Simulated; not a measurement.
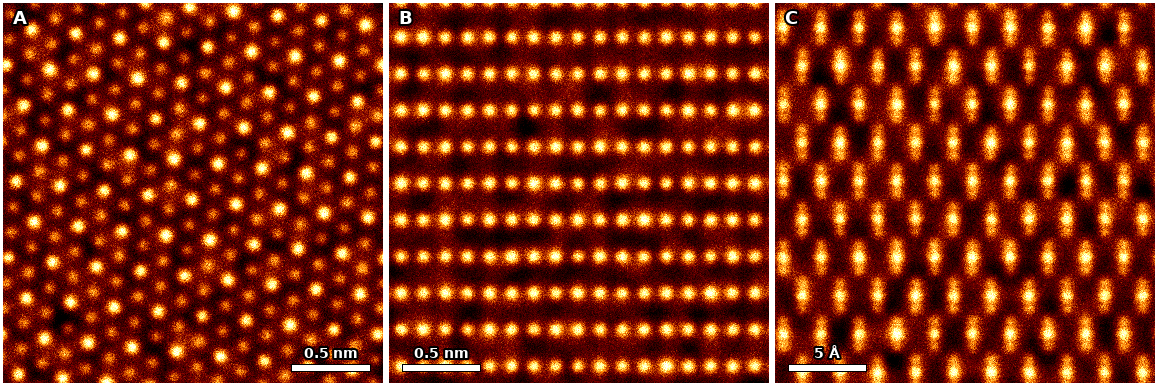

Three views of Ag (P6_3/mmc, No. 194) along different zone axes. Simulated as the projected potential of neutral atoms (B = 0.5 Å²) blurred by a 0.50 Å probe, the thin-sample limit of integrated differential phase contrast. Shot noise and the speckle of an amorphous layer were added. Atomic positions: the end point of a relaxation with the program, DFT, r2SCAN, plane waves (500 eV) with PAW, scalar-relativistic.

```xyz
4
Lattice="2.8906 0.0000 0.0000 -1.4453 2.5033 0.0000 0.0000 0.0000 9.5577" Properties=species:S:1:pos:R:3 pbc="T T T"
Ag    0.0000    1.6689    2.3894
Ag    1.4453    0.8344    7.1683
Ag    0.0000    0.0000    0.0000
Ag    0.0000    0.0000    4.7789
```

Q: Match the panels to the zone axes [001], [201] and [210].

A is [001]: projected cell 2.89 × 2.89 Å, 120°, plane group p6mm. B is [210]: projected cell 1.45 × 2.39 Å, 90°, plane group p2mm. C is [201]: projected cell 2.47 × 2.79 Å, 116°, plane group c2mm.

The r2SCAN relaxation behind this (4 atoms in its input) took 1.8 min (wall time) on one thread of Intel Xeon Platinum 8259CL (Skylake/Cascade Lake). The host was shared with other jobs. The program was a development build.
